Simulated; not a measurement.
## Single-point calculation, with input and output: WS2 (part 3 of 3)

Continued. System: WS2 (R3m, 6 atoms in the cell). Method: DFT r2SCAN+U, scalar-relativistic, plane waves, PAW, Ueff = 4 eV on W atom 1 d; Ueff = 4 eV on W atom 4 d, spin-polarised; cutoff 500 eV, 7×7×4 k-mesh, Gaussian smearing of 0.05 eV, collinear spins. The structure derives from an entry of the Crystallography Open Database. It belongs to a series of runs on one base structure; here: from atoms, default search.

Geometry of the input (Å; fractional positions):
```
1.5790  0.9116  6.1633
-1.5790  0.9116  6.1633
0.0000  -3.6465  12.3267
W  0.0000  0.0000  0.0000
S  0.7503  0.7503  0.3751
S  0.5810  0.5810  0.2905
W  0.0000  0.0000  0.5000
S  0.7503  0.7503  0.8751
S  0.5810  0.5810  0.7905
```

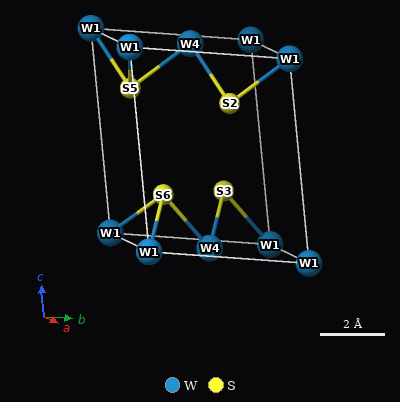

*The input geometry (ball-and-stick view of the reduced cell, seen slightly off an axis; atoms are numbered from 1 in the order of the input). An atom can appear more than once, as a periodic image.*

Output, continued:
```
--- Forces (eV/Å), atoms counted from 1 ---
  atom   1  W      0.00000000     0.00038960    -0.62674816
  atom   2  S      0.00000000    -0.00015828     0.27994760
  atom   3  S      0.00000000    -0.00022088     0.34680108
  atom   4  W      0.00000000     0.00038960    -0.62674816
  atom   5  S      0.00000000    -0.00015828     0.27994760
  atom   6  S      0.00000000    -0.00022088     0.34680108
  max |Σ_I F_I| component: 2.09e-5 eV/Å
--- Stress (GPa, compression-positive) ---
        3.431222       0.000000       0.000000
        0.000000       3.449196      -0.002591
        0.000000      -0.002591       2.007098
  P = ⅓ Tr σ = 2.9625 GPa (29.625 kbar)
--- Band table (eV; the first three rows and the last of 120) ---
  k-point 0 ↑: bands = ["-64.9760", "-64.9544", "-28.8408", "-28.6033", "-28.5454", "-28.5296", "-28.4559", "-28.4548", "-4.7796", "-2.6976", "-2.4407", "-2.0095", "3.5591", "3.9685", "5.5324", "6.0494", "7.3733", "7.8587", "7.8595", "8.9322", "9.3141", "9.3148", "9.6548", "9.6998", "9.9118", "10.1825", "13.9906", "14.0718", "14.0722", "14.1710", "14.3034", "14.3035", "15.6358", "15.8235"]
  k-point 1 ↑: bands = ["-64.9727", "-64.9574", "-28.7862", "-28.5925", "-28.5403", "-28.5322", "-28.5140", "-28.4682", "-4.5042", "-2.8857", "-2.6099", "-2.1271", "3.8998", "4.4001", "5.8034", "6.1891", "7.2270", "7.5799", "8.1215", "8.4177", "8.9183", "9.0541", "9.4274", "9.4722", "9.9689", "10.2949", "13.5370", "13.5637", "13.7962", "14.0167", "14.2035", "14.5975", "15.4864", "15.7306"]
  k-point 2 ↑: bands = ["-64.9649", "-64.9649", "-28.6518", "-28.6518", "-28.5663", "-28.5663", "-28.5003", "-28.5003", "-3.7711", "-3.7711", "-2.3836", "-2.3836", "4.6344", "4.6344", "6.1098", "6.1098", "7.1331", "7.1331", "8.1457", "8.1458", "8.8073", "8.8073", "9.5554", "9.5554", "9.8010", "9.8010", "13.0314", "13.0315", "13.7287", "13.7288", "14.8541", "14.8541", "15.3296", "15.3296"]
  k-point 59 ↓: bands = ["-64.9628", "-64.9628", "-28.6724", "-28.6723", "-28.5594", "-28.5594", "-28.5248", "-28.5248", "-3.3783", "-3.3783", "-2.5714", "-2.5714", "5.4461", "5.4462", "6.1079", "6.1079", "6.6569", "6.6569", "7.3445", "7.3445", "8.4469", "8.4469", "9.2723", "9.2723", "9.8884", "9.8884", "13.3275", "13.3275", "14.0156", "14.0156", "14.3525", "14.3525", "15.9349", "15.9349"]
Occupation matrices written to [file]
--- Löwdin populations: 6 sites ---
  site symbol       q [e]    m [muB]
     0      W     13.5053    -0.0000
     1      S      6.1219    -0.0000
     2      S      6.1377    -0.0000
     3      W     13.5053     0.0000
     4      S      6.1219     0.0000
     5      S      6.1377     0.0000
  spilling = 0.009043 (of n_electrons = 52.000000)
--- Occupation matrices: 2 shells (run DFT+U table (all-electron-ortho-atomic); ε = 9.40e-4) ---
  W0 d_5D: site group C3v (3m); on the run's cell Cs (m)
  W0 d_5D up     Tr n = 2.4589  λ = 0.435 0.435 0.503 0.504 0.583  [2× yz 0.50 E(1.00)/A'(0.50) | 2× xy 0.50 E(1.00)/A'(0.50) | z2 1.00 A1(1.00)/A'(1.00)]
  W0 d_5D dn     Tr n = 2.4589  λ = 0.435 0.435 0.503 0.504 0.583  [2× yz 0.50 E(1.00)/A'(0.50) | 2× xy 0.50 E(1.00)/A'(0.50) | z2 1.00 A1(1.00)/A'(1.00)]
  W3 d_5D: site group C3v (3m); on the run's cell Cs (m)
  W3 d_5D up     Tr n = 2.4589  λ = 0.435 0.435 0.503 0.504 0.583  [2× yz 0.50 E(1.00)/A'(0.50) | 2× xy 0.50 E(1.00)/A'(0.50) | z2 1.00 A1(1.00)/A'(1.00)]
  W3 d_5D dn     Tr n = 2.4589  λ = 0.435 0.435 0.503 0.504 0.583  [2× yz 0.50 E(1.00)/A'(0.50) | 2× xy 0.50 E(1.00)/A'(0.50) | z2 1.00 A1(1.00)/A'(1.00)]
  Tr n, λ and their labels are of the run-group-symmetrised matrices; stabiliser: 8 of 8 elements of G0×{1,Θ} (closed), max defect 1.8e-5 at τ = 2.0e-4
```

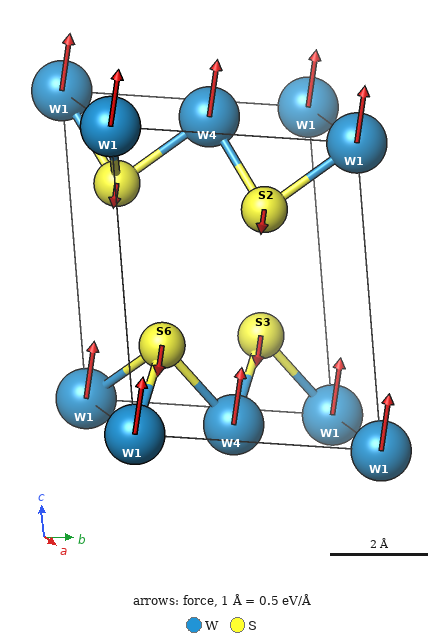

*Forces on the atoms as red arrows (ball-and-stick view of the reduced cell, seen slightly off an axis; atoms are numbered from 1 in the order of the input).*

The largest act on W1, W4 (0.63 eV/Å); S3, S6 (0.35 eV/Å); S2, S5 (0.28 eV/Å). The geometry is not a stationary point of this energy.

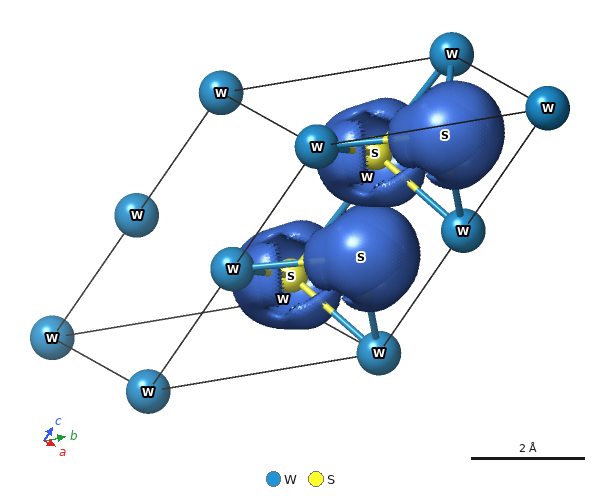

*Isosurface of the electron localisation function at 0.8 (blue), seen slightly off an axis. Only the valence region is drawn (cores and ρ < 0.01 e/Å³ removed). Sticks mark near contacts. The outline is the calculation cell.*

Values along some short contacts: W–S (2.39 Å): the ELF is about 0.50 at the midpoint. The plotted fields are those of the smooth pseudo-waves, so they aren't physical inside the PAW spheres.

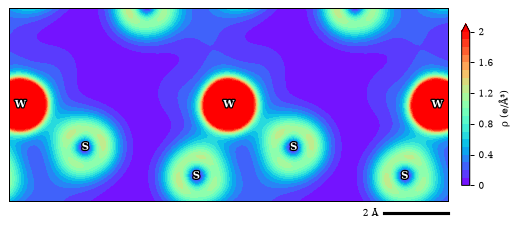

*Valence pseudo-density on the (11̄0) plane of the calculation cell.*

W–S (2.39 Å): ρ is about 0.65 e/Å³ halfway. Away from the nuclei the density in this plane falls to 0.01 e/Å³ at its lowest.

Time and hardware: the run behind this (6 atoms in its input) took 48 s (wall time) on 8 threads of Arm Neoverse V2, with a peak memory of 1.1 GiB. Launch command: `dft run input.yaml --threads 8 --pin off --max-ram 12288MiB --backend cpu --events-out ev --progress --plain --runs-dir out`. The host was shared, and the program was a development build.
